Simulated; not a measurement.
Consider MnAs.

The calculation's input:

```
crystal:
  lattice:
    - [3.5812963141, 0.0, 0.0]
    - [-1.7906481571, 3.1014935865, 0.0]
    - [0.0, 0.0, 5.3530987963]
  atoms:
    - { symbol: Mn, position: [0.0, 0.0, 0.0], spin: 2.76 }
    - { symbol: Mn, position: [0.0, 0.0, 0.5], spin: 2.76 }
    - { symbol: As, position: [0.6666666667, 0.3333333333, 0.75] }
    - { symbol: As, position: [0.3333333333, 0.6666666667, 0.25] }
basis:
  ecutwfc: 420
kpoints:
  mp_grid: { grid: [15, 15, 8] }
hamiltonian:
  xc: pbesol
scf:
  occupations: { method: gaussian, width: 0.1 }
output:
  forces: true
  stress: true
  eigenvalues: true
  populations: true
  write_density: true
  write_potential: true
  elf: true
  volumetric_format: npy
magnetization:
  spin_polarized: true
relax:
  adjacent_minimum: "off"
  f_tol: 0.005
  max_steps: 80
  cell: { stress_tol: 0.05 }
```

Launched as:

```sh
dft run input.yaml --threads 1 --pin off --max-ram 2560MiB --backend cpu --events-out ev --progress --plain --runs-dir out
```

Below, planes, directions and counts refer to the conventional cell (a = 3.57 Å, b = 3.57 Å, c = 5.34 Å, α = 90.00°, β = 90.00°, γ = 120.00°).

The fields are those of the relaxed geometry.

Space group P6₃/mmc; a cell that goes back to a database of computed crystals (as listed there, or changed since), not necessarily the ambient phase; spin-polarised.

All numbers below come from DFT PBEsol, scalar-relativistic, plane waves, PAW.

> What can the converged valence pseudo-density, electron localisation function and spin density tell about the bonding?

Mn–As (2.46 Å): ρ at the midpoint is about 0.44 e/Å³; the ELF is about 0.50 at the midpoint.
The largest spin moments sit on Mn: +2.4 μB (×2) in one cell of 4 atoms, with smaller moments on As (up to −0.08 μB): parallel main moments (a ferromagnetic arrangement) in this solution. The cell of the calculation (4 atoms) carries 4.9 μB of net spin moment.

> Does the calculation give a band gap?

It is gapless in this calculation (a metal or semimetal).

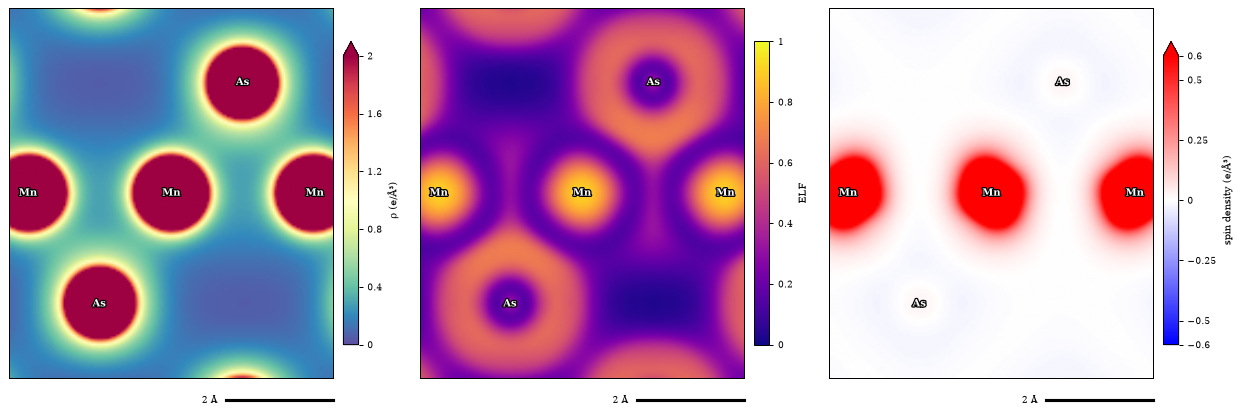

Computed valence pseudo-density, electron localisation function and spin density on the (110) plane of the conventional cell, in this order. 

The density is the valence pseudo-density of a PAW calculation; it isn't the true density close to the nuclei.

The PBEsol cell relaxation behind this (4 atoms in its input) took 3.2 min of wall time on one thread of Intel Xeon Platinum 8175M (Skylake/Cascade Lake), with a peak memory of 0.79 GiB. The host was shared with other jobs. The program was a development build.
